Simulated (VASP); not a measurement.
System: rocksalt MgSe, space group Fm-3m, 2 atoms in the primitive cell.

```xyz
2
Lattice="0.0000 2.7255 2.7255 2.7255 0.0000 2.7255 2.7255 2.7255 0.0000" Properties=species:S:1:pos:R:3 pbc="T T T"
Se    2.7255    2.7255    2.7255
Mg    0.0000    0.0000    0.0000
```

Computed with VASP 6.6.1: PBE, VASP PAW PBE potentials, release 64 (Se_GW, Mg_GW), no spin polarisation, no spin-orbit coupling, 8×8×8 k mesh, 450 eV cutoff, Gaussian smearing of 0.02 eV.

What does the calculation give for the electronic structure? The path is Γ–X–W–K–Γ–L–U–W–L–K|U–X.

The bands leave a gap. The gap along this path is 1.80 eV and indirect, from the valence-band top at Γ to the conduction-band bottom at X; the smallest direct gap is 2.58 eV, at Γ. Three bands meet at the valence-band top at Γ: it is triply degenerate (spin aside). The top valence band spans 2.6 eV and the lowest conduction band 3.5 eV. The direct gaps are 2.58 eV at Γ, 4.40 eV at L and 3.59 eV at X.

Spin-orbit coupling is left out, which matters for Se. LDA, GGA and most meta-GGA functionals understate gaps. The cell was derived from a database entry in an earlier step, so it needn't be the measured one.

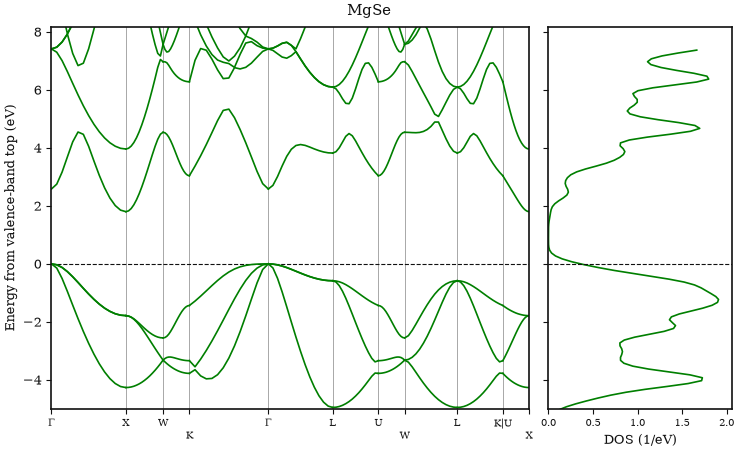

Band structure and density of states. Energies are counted from the top of the valence band. The DOS curve is built from the levels of the k mesh with Gaussians 0.55 eV wide, which also blur the band edges; ripples of that width can come from the mesh.

Time and hardware: the PBE band structure behind this (2 atoms in its input) needed 29 s of wall time on one MPI rank of Intel Xeon Platinum 8488C (Sapphire Rapids). The command was `mpirun -np 1 vasp_std > vasp.out`. The host was shared with other jobs, which can slow a run.
